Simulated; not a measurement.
# OsCl4 (P1): convergence with ecutrho ratio

Aim: find how far ecutrho ratio must go before the results for OsCl4 settle, at PBEsol. This setting moves, with any that are tied to it; all else stays.

Everything below comes from runs of the program. Logs are shortened: lines on timing, memory, paths and dates and some standing lists are left out, and cuts for length are marked.

**1. The cell of the first run**

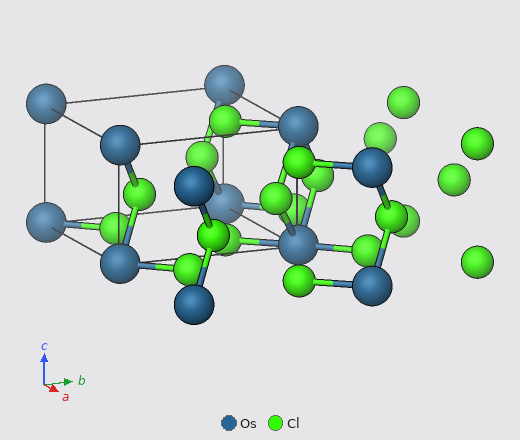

The structure, seen slightly off an axis (osmium blue, chlorine green).

The cell isn't the ideal one: atoms moved at random, drawn with an rms of 0.05 Å.

**2. With ecutrho ratio 4**

File input.yaml:

```yaml
crystal:
  lattice:
    - [3.9645, -4.163, 0.0]
    - [3.9645, 4.163, 0.0]
    - [0.0, 0.0, 3.56]
  atoms:
    - { symbol: Os, position: [-0.002715, 0.009043, 0.00926] }
    - { symbol: Cl, position: [0.710627, 0.717958, -0.001211] }
    - { symbol: Cl, position: [0.277682, 0.282751, 0.01233] }
    - { symbol: Cl, position: [0.184385, 0.80579, 0.497366] }
    - { symbol: Cl, position: [0.80444, 0.197116, 0.497153] }
hamiltonian:
  xc: pbesol
  pseudopotentials: { kind: paw }
kpoints:
  mp_grid: { grid: [4, 4, 6] }
scf:
  occupations: { method: methfessel_paxton, width: 0.05 }
output:
  forces: true
  stress: true
  eigenvalues: true
basis:
  ecutrho_ratio: 4
```

Potentials or basis: built-in PAW.

The run is started by

```
$ dft run input.yaml --threads 2 --pin off --max-ram 5632MiB --backend cpu --events-out ev --progress --plain --runs-dir out
```

Run time: 11 s. Hardware: 2 threads of Arm Neoverse V1, shared host; peak memory 0.39 GiB.

What came out:

```
Free energy            : -15495.8940 eV
Pressure               : -2.1 GPa
Largest force          : 1.496 eV/Å
Band gap on the k mesh : none (metal or under the smearing width)
```

**3. With ecutrho ratio 5**

Changes to input.yaml since step 2:

```diff
@@ -23,2 +23,2 @@
 basis:
-  ecutrho_ratio: 4
+  ecutrho_ratio: 5
```

Potentials or basis: built-in PAW.

The run is started by

```
$ dft run input.yaml --threads 2 --pin off --max-ram 5632MiB --backend cpu --events-out ev --progress --plain --runs-dir out
```

Wall time 12 s (2 threads of Arm Neoverse V1, shared host); peak memory 0.41 GiB.

What came out:

```yaml
Free_energy: -15495.8940 eV
Pressure: -2.1 GPa
Largest_force: 1.496 eV/Å
Band_gap_on_the_k_mesh: none (metal or under the smearing width)
```

**4. With ecutrho ratio 6**

Changes to input.yaml since step 3:

```diff
@@ -23,2 +23,2 @@
 basis:
-  ecutrho_ratio: 5
+  ecutrho_ratio: 6
```

The run is started by

```
$ dft run input.yaml --threads 2 --pin off --max-ram 5632MiB --backend cpu --events-out ev --progress --plain --runs-dir out
```

It took 12 s on 2 threads of Arm Neoverse V1, shared host; peak memory 0.42 GiB.

What came out:

```
Free energy            : -15495.8940 eV
Pressure               : -2.1 GPa
Largest force          : 1.496 eV/Å
Band gap on the k mesh : none (metal or under the smearing width)
```

**5. With ecutrho ratio 8**

Changes to input.yaml since step 4:

```diff
@@ -23,2 +23,2 @@
 basis:
-  ecutrho_ratio: 6
+  ecutrho_ratio: 8
```

The run is started by

```
$ dft run input.yaml --threads 2 --pin off --max-ram 5632MiB --backend cpu --events-out ev --progress --plain --runs-dir out
```

Run time: 12 s. Hardware: 2 threads of Arm Neoverse V1, shared host; peak memory 0.47 GiB.

Results (log left out):

```yaml
Free_energy: -15495.8940 eV
Pressure: -2.1 GPa
Largest_force: 1.496 eV/Å
Band_gap_on_the_k_mesh: none (metal or under the smearing width)
```

**6. With ecutrho ratio 10**

Changes to input.yaml since step 5:

```diff
@@ -23,2 +23,2 @@
 basis:
-  ecutrho_ratio: 8
+  ecutrho_ratio: 10
```

Potentials or basis: built-in PAW.

The run is started by

```
$ dft run input.yaml --threads 2 --pin off --max-ram 5632MiB --backend cpu --events-out ev --progress --plain --runs-dir out
```

Run time: 12 s. Hardware: 2 threads of Arm Neoverse V1, shared host; peak memory 0.5 GiB.

It converged, with:

| Quantity | Value |
| --- | --- |
| Free energy | -15495.8940 eV |
| Pressure | -2.1 GPa |
| Largest force | 1.496 eV/Å |
| Band gap on the k mesh | none (metal or under the smearing width) |

**7. With ecutrho ratio 12**

Changes to input.yaml since step 6:

```diff
@@ -23,2 +23,2 @@
 basis:
-  ecutrho_ratio: 10
+  ecutrho_ratio: 12
```

Potentials or basis: built-in PAW.

The run is started by

```
$ dft run input.yaml --threads 2 --pin off --max-ram 5632MiB --backend cpu --events-out ev --progress --plain --runs-dir out
```

What it wrote:

```text
Warning: RAYON_NUM_THREADS=2 ignored (pool sized by the plan → 2); use --threads N
Engine: dft, aarch64-unknown-linux-gnu
Pseudopotentials: kind: paw
Pseudopotential: Os, paw, valence charge 16, recommended cutoff 420 eV (normal), Os.paw
Pseudopotential: Cl, paw, valence charge 7, recommended cutoff 420 eV (normal), Cl.paw
Functional definition: PBEsol
  exchange = pbesol_x
  correlation = pbesol_c
Crystal: 5 atoms, lattice volume = 117.510 Å³
Basis set: ecut = 420 eV, 2303 PW (Γ), exchange–correlation on 144×144×90 points (8 copies of the dense FFT grid, shifted against one another)
Bands: 27, of which v1, the nominal top of the filled ones, is band 22 counted from 1 (21 counted from 0)
Symmetry: 1 space group operations
Space group: P1 (ITA 1), of the structure as read, at distance tolerance 4.9e-5 Å
k-points: 52 of 96 (time reversal used)
Non-local potential: Os, projectors of the file, l = 0: 3, l = 1: 2, l = 2: 2, l = 3: 1
Non-local potential: Cl, projectors of the file, l = 0: 2, l = 1: 2, l = 2: 2
PAW form: soft (Blöchl's): semilocal exchange-correlation on the pseudo side does not see the compensation charge
PAW frozen core: Os, regenerated for the run's functional, and the local potential with it (the file was generated under x = pbe(κ = 0.804, μ = 0.2195149727645171), c = pbe(β = 0.06672455060314922))
PAW frozen core: Cl, regenerated for the run's functional, and the local potential with it (the file was generated under x = pbe(κ = 0.804, μ = 0.2195149727645171), c = pbe(β = 0.06672455060314922))
PAW one-centre angular grid: Os, 590 points (default); XC on 64 Gauss nodes
PAW one-centre angular grid: Cl, 110 points (default); XC on 64 Gauss nodes
Initial density: superposition of atomic densities (neutral atoms: chi_scale 0, normalization atom), corrected by the library's trained network
Initial wavefunctions: pseudopotential atomic-orbital guess
Functional: x = pbesol(κ = 0.804, μ = 0.12345679012345678), c = pbesol(β = 0.046)
SCF iter   1: F=—  HF=-15495.909232 eV  |F-HF|=—  |Δ(HF+E_count)|=         —  Δρ=7.00e-3  dr2=8.66e-2  ethr=1.77e-3  ⟨swp⟩=7.3  Hψ=6646  notcnv=0
preconditioner: auto → LDOS  [metal: Δε(μ)=0.016 eV  Ē_g=9.835 eV  σ=0.050 eV  W_gap=0.26  n_scr=22 (ndim 8)  ℏωp=20.6 eV  f_vac=0.052  D(μ)=10.22/eV (n_scr^D=132)  β→1.0]
SCF iter   2: F=—  HF=-15495.902794 eV  |F-HF|=—  |Δ(HF+E_count)|=   6.44e-3  S|Δr|=    0.00e0  Δρ=7.97e-3  dr2=5.04e-2  ethr=1.97e-4  ⟨swp⟩=2.5  Hψ=2846  notcnv=0  defer=10
SCF iter   3: F=—  HF=-15495.899121 eV  |F-HF|=—  |Δ(HF+E_count)|=   3.67e-3  S|Δr|=    0.00e0  Δρ=4.96e-3  dr2=3.31e-2  ethr=1.14e-4  ⟨swp⟩=1.8  Hψ=1437  notcnv=0  defer=10
SCF iter   4: F=—  HF=-15495.897048 eV  |F-HF|=—  |Δ(HF+E_count)|=   2.07e-3  S|Δr|=    0.00e0  Δρ=2.85e-3  dr2=2.02e-2  ethr=7.53e-5  ⟨swp⟩=1.0  Hψ=1394  notcnv=0  defer=10
SCF iter   5: F=—  HF=-15495.895145 eV  |F-HF|=—  |Δ(HF+E_count)|=   1.90e-3  S|Δr|=    0.00e0  Δρ=1.73e-3  dr2=7.68e-3  ethr=4.59e-5  ⟨swp⟩=1.0  Hψ=1394  notcnv=0  defer=10
SCF iter   6: F=—  HF=-15495.894145 eV  |F-HF|=—  |Δ(HF+E_count)|=   1.00e-3  S|Δr|=    0.00e0  Δρ=8.23e-4  dr2=1.20e-3  ethr=1.75e-5  ⟨swp⟩=1.0  Hψ=1394  notcnv=0  defer=10
SCF iter   7: F=—  HF=-15495.894017 eV  |F-HF|=—  |Δ(HF+E_count)|=   1.28e-4  S|Δr|=    0.00e0  Δρ=4.98e-4  dr2=2.23e-4  ethr=2.73e-6  ⟨swp⟩=2.5  Hψ=1930  notcnv=0  defer=10
SCF iter   8: F=—  HF=-15495.894002 eV  |F-HF|=—  |Δ(HF+E_count)|=   1.56e-5  S|Δr|=    0.00e0  Δρ=1.85e-4  dr2=7.10e-5  ethr=5.06e-7  ⟨swp⟩=1.0  Hψ=1394  notcnv=0  defer=10
SCF iter   9: F=—  HF=-15495.893994 eV  |F-HF|=—  |Δ(HF+E_count)|=   7.63e-6  S|Δr|=    0.00e0  Δρ=1.10e-4  dr2=3.85e-5  ethr=1.61e-7  ⟨swp⟩=1.0  Hψ=1394  notcnv=0  defer=10
SCF iter  10: F=—  HF=-15495.893989 eV  |F-HF|=—  |Δ(HF+E_count)|=   4.54e-6  S|Δr|=    0.00e0  Δρ=7.20e-5  dr2=1.56e-5  ethr=8.75e-8  ⟨swp⟩=1.0  Hψ=1394  notcnv=0  defer=10
SCF iter  11: F=—  HF=-15495.893987 eV  |F-HF|=—  |Δ(HF+E_count)|=   2.44e-6  S|Δr|=    0.00e0  Δρ=3.50e-5  dr2=3.13e-6  ethr=3.55e-8  ⟨swp⟩=1.9  Hψ=2004  notcnv=0  defer=10
SCF iter  12: F=—  HF=-15495.893987 eV  |F-HF|=—  |Δ(HF+E_count)|=   4.96e-7  S|Δr|=    0.00e0  Δρ=2.17e-5  dr2=6.11e-7  ethr=7.12e-9  ⟨swp⟩=2.0  Hψ=2077  notcnv=0  defer=10
SCF iter  13: F=—  HF=-15495.893987 eV  |F-HF|=—  |Δ(HF+E_count)|=   2.23e-8  S|Δr|=    0.00e0  Δρ=2.36e-5  dr2=3.75e-7  ethr=1.39e-9  ⟨swp⟩=3.0  Hψ=2578  notcnv=0  defer=10
SCF iter  14: F=-15495.893986 eV  HF=-15495.893986 eV  |F-HF|=3.33e-8  |Δ(HF+E_count)|=   6.14e-8  S|Δr|=    0.00e0  Δρ=5.27e-6  dr2=4.50e-8  ethr=2.27e-10  ⟨swp⟩=3.9  Hψ=5153  notcnv=0
SCF 1 converged in 14 iterations: F = -15495.893986 eV  dr2 = 4.50e-8
SCF converged after 14 iterations
Stability not checked: this state was not tested for a lower state beside it, because cold or Methfessel-Paxton smearing, or corrected tetrahedra, fill the levels in a way that the test cannot read (fill_not_monotonic; see scf.lower_state_search)
Free energy (F): -15495.893986 eV
Harris-Foulkes:  -15495.893986 eV  (|F-HF|=3.33e-8)
Internal energy: -15495.893279 eV  (E = F + TS)
E sigma→0 (E₀):  -15495.893810 eV
Entropy (-TS):   -0.000707 eV (-0.141 meV/atom)
Fermi energy:    5.151467 eV
Step filling:    the computed levels leave a gap of 0.0021 eV = 0.0 smearing widths at the electron count; against every level under it full and every level over it empty, smearing changes F+E_penalty+E_count by -0.037 meV and its σ→0 estimate by +0.140 meV
--- Per-component energies (eV) ---
  E_band       = -438.981465
  E_kinetic    = 1201.601699
  E_local      = -3533.227227  (includes V_loc(G=0)·N_el)
  E_nonlocal   = 117.031990
  E_hartree    = 1369.406633
  E_xc         = -684.140985
  E_vxc        = -762.647160  (∫ρ·V_xc dr)
  E_paw        = -11446.471494  (= ΣΔE_a)
  E_vpaw       = -200.562479  (= ΣTr[D̂ρ^β])
  E_aug_tail   = 0.000004  (compensation charges beyond the density's cutoff)
  E_ewald      = -2520.655560
  E_core_change = 0.561661  (= ΣΔE_core)
  E_smearing   = -0.000707  (= −TS)
  E_closure    = -0.000000  (closes the sum)
  Σ components = -15495.893986   (vs F -15495.893986, Δ=0.00e0)
--- Forces (eV/Å), atoms counted from 1 ---
  atom   1  Os    -1.41929828    -0.12567671    -0.45602879
  atom   2  Cl     0.40390641     0.04569479     0.01985664
  atom   3  Cl     0.77147568    -0.04803160    -0.08696344
  atom   4  Cl     0.18884245     0.81047385     0.23687850
  atom   5  Cl     0.05500529    -0.68246132     0.28626329
  max |Σ_I F_I| component: 6.84e-5 eV/Å
--- Stress (GPa, compression-positive) ---
        0.965912      -0.333373      -0.309368
       -0.333373      -3.520449       0.097726
       -0.309368       0.097725      -3.633789
  P = ⅓ Tr σ = -2.0628 GPa (-20.628 kbar)
--- Band table (eV; the first three rows and the last of 52) ---
  k-point 0: bands = ["-81.2806", "-40.9299", "-40.6078", "-40.5352", "-11.3008", "-10.2510", "-9.9026", "-9.4080", "-1.4143", "-0.5713", "-0.3355", "-0.2633", "1.0904", "1.4763", "1.5104", "1.9307", "3.3456", "3.3709", "3.5760", "3.7706", "3.8333", "5.0821", "5.4008", "7.3873", "8.1800", "10.1703", "11.3929"]
  k-point 1: bands = ["-81.2804", "-40.9294", "-40.6162", "-40.5340", "-11.1308", "-10.2906", "-9.8878", "-9.3650", "-1.1739", "-0.5371", "-0.2551", "-0.0575", "0.5850", "0.7420", "1.5860", "1.9371", "3.0377", "3.2257", "3.4368", "3.5823", "4.3911", "5.0607", "5.3132", "6.9746", "8.0209", "10.8335", "11.9822"]
  k-point 2: bands = ["-81.2802", "-40.9284", "-40.6330", "-40.5315", "-10.7277", "-10.3634", "-9.9081", "-9.2775", "-0.9089", "-0.6460", "-0.2027", "0.1048", "0.2862", "0.5397", "1.3780", "2.0786", "2.2516", "2.6388", "3.0410", "3.2124", "4.6817", "5.0904", "5.3705", "7.1118", "7.6167", "11.6650", "12.8437"]
  k-point 51: bands = ["-81.2800", "-40.9278", "-40.6414", "-40.5303", "-10.5071", "-10.3101", "-9.9603", "-9.2689", "-1.5643", "-0.5850", "-0.3460", "-0.0501", "0.1067", "0.6163", "1.6015", "2.4373", "2.5317", "2.6661", "3.2097", "3.4881", "4.4769", "4.8362", "5.0527", "7.4865", "8.2201", "10.8097", "11.7023"]
```

It took 13 s on 2 threads of Arm Neoverse V1, shared host; peak memory 0.55 GiB.

What came out:

```yaml
Free_energy: -15495.8940 eV
Pressure: -2.1 GPa
Largest_force: 1.496 eV/Å
Band_gap_on_the_k_mesh: none (metal or under the smearing width)
```

**8. Summary**

```csv
ecutrho ratio,"energy less the tightest run, at zero smearing (meV/atom)",SCF cycles,CPU time (s),peak memory (GiB)
4,0.00,14,22,0.39
5,0.00,14,23,0.41
6,0.00,14,23,0.42
8,0.00,14,24,0.47
10,0.00,14,24,0.5
12,0.00,14,25,0.55
```

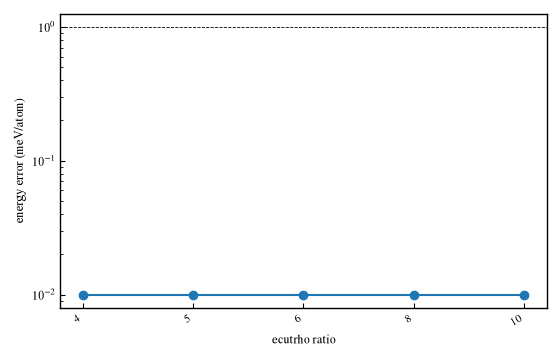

Size of the energy error against the tightest run, which is left out; errors under 0.01 meV/atom are drawn at 0.01, and the dashed line marks 1 meV/atom.

Against the tightest run, the energy stays within 1 meV/atom from 4 on. The tightest run that finished is the yardstick and may itself not be fully converged.

Caveats: the PAW data sets come from PBE, with cores solved anew for the run's functional, which leaves a small shift of forces and pressure.
